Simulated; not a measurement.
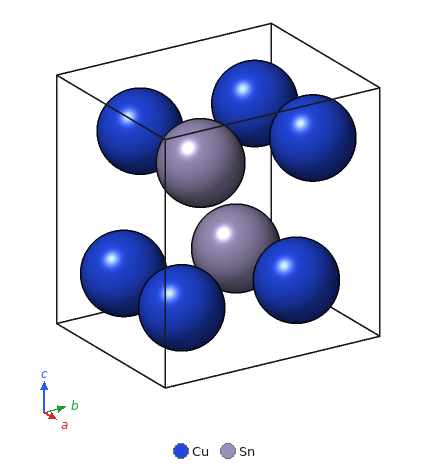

An orthographic spheres-only view of the structure, slightly off an axis. The parallelepiped is the conventional unit cell. Cell: a = 5.59 Å, b = 5.59 Å, c = 4.32 Å, α = 90.00°, β = 90.00°, γ = 120.00°.

Starting structure: a structure listed in the Materials Project. Earlier steps of the study may have refined or changed the cell and positions. An electronic-structure calculation with the program was run on it.

Question: Notes on the structure:

Answer: The solid is Cu₃Sn. It is primitive hexagonal, space group P6_3/mmc (No. 194). One cell contains 6 Cu, 2 Sn, 8 atoms in all. About every Cu there are six Cu and four Sn (about 2.6 Å to Cu, 2.8 Å to Sn). Sn is linked to twelve Cu in an anticuboctahedral arrangement at about 2.8 Å.

Level of theory and settings: DFT PBE, scalar-relativistic, plane waves, PAW, an energy cutoff of 420 eV, Brillouin-zone sampling on a 12×12×10 mesh, Gaussian smearing of 0.1 eV, no spin polarisation.

Question: Is it conducting or gapped at this level?

Answer: A metal: bands cross the Fermi level.

Question: State the Bader charges by element.

Answer: Cu -0.08 e; Sn +0.23 e.

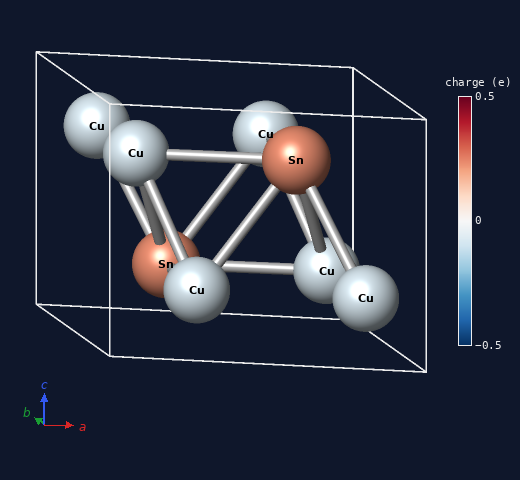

The atoms coloured by those charges. The run's cell of 8 atoms is drawn.

Question: Does the calculation find this structure at rest?

Answer: Yes. All forces vanish to within 0.01 eV/Å. The pressure is 0.0 GPa, close to zero.

Timing: the PBE single point behind this (8 atoms in its input) took 2.3 min of wall time on one thread of Intel Xeon 6975P-C (Granite Rapids), with a peak memory of 1.5 GiB. Command: `dft run input.yaml --threads 1 --pin off --max-ram 2560MiB --backend cpu --events-out ev --progress --plain --runs-dir out`. The host was shared with other jobs. The program was a development build.
